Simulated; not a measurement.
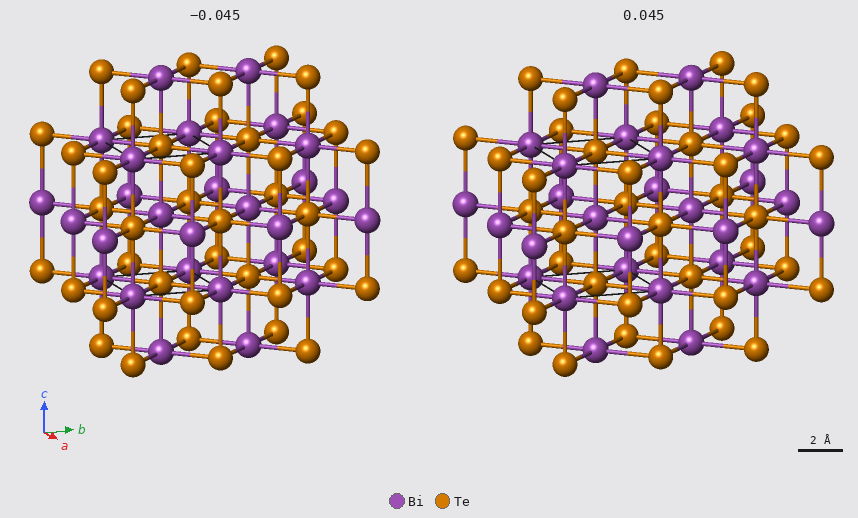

A crystal of BiTe (set up in Fm-3m), under biaxial strain in the a–b plane (c relaxed, atoms fixed by symmetry), with energies (extrapolated to zero smearing) counted from the relaxed crystal, which is the row at zero; the cubic crystal is set up in a tetragonal cell with a = a(cubic)/√2 and c = a(cubic). The picture shows the first and the last member. Style: ball-and-stick. Shown: the cell of the calculation, repeated 1 × 2 × 1 with one cell outlined, slightly off an axis.

Computed with an electronic-structure code: DFT PBEsol, scalar-relativistic, plane waves, PAW. (plane-wave cutoff 420 eV; k-point mesh 12 × 12 × 8; occupations gaussian; smearing width 0.1 eV; no spin polarisation; force threshold 0.008 eV/Å)

| strain | energy (meV/atom) | a (Å) | c (Å) |
| --- | --- | --- | --- |
| −0.045 | 68.80 | 4.318 | 6.523 |
| −0.03 | 30.60 | 4.386 | 6.448 |
| −0.015 | ? | ? | ? |
| 0.0 | 0.00 | 4.521 | 6.394 |
| 0.015 | 6.31 | 4.589 | 6.367 |
| 0.03 | 23.11 | 4.657 | 6.340 |
| 0.045 | 48.35 | 4.725 | 6.307 |

Estimate the missing row from the others, and compare with the calculation.

Answer. A parabola through three neighbouring rows (−0.045, −0.03, 0.0) gives, with Lagrange weights, (−0.3333)(68.80) + (1.0000)(30.60) + (0.3333)(0.00) = 7.67 meV/atom. The calculation gives 7.21 meV/atom (a = 4.454 Å, c = 6.410 Å). The estimate is 0.46 meV/atom too high. From the first member to the last: Bi–Te 3.053 → 3.341 Å, Bi–Te 3.262 → 3.154 Å.

The whole series:

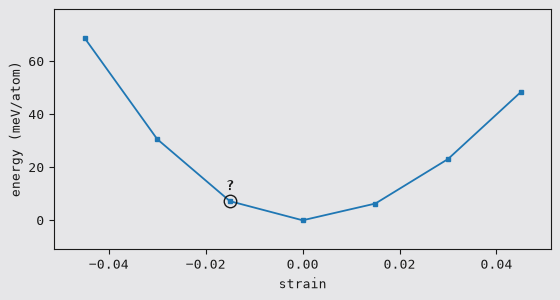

Whether another phase lies lower wasn't checked.

Wall-clock times with 4 atoms in the input, where recorded: PBEsol single point, 26 s on one thread of Intel Xeon Platinum 8375C (Ice Lake); PBEsol cell relaxation (6 runs), 4.7 to 6.7 min each on one thread of Intel Xeon at 2.5 GHz (Skylake/Cascade Lake). Launch command: `dft run input.yaml --threads 1 --pin off --max-ram 2560MiB --backend cpu --events-out ev --progress --plain --runs-dir out`. Each time covers all that its run computed. The hosts were shared, so the times are rough. The program was a development build.
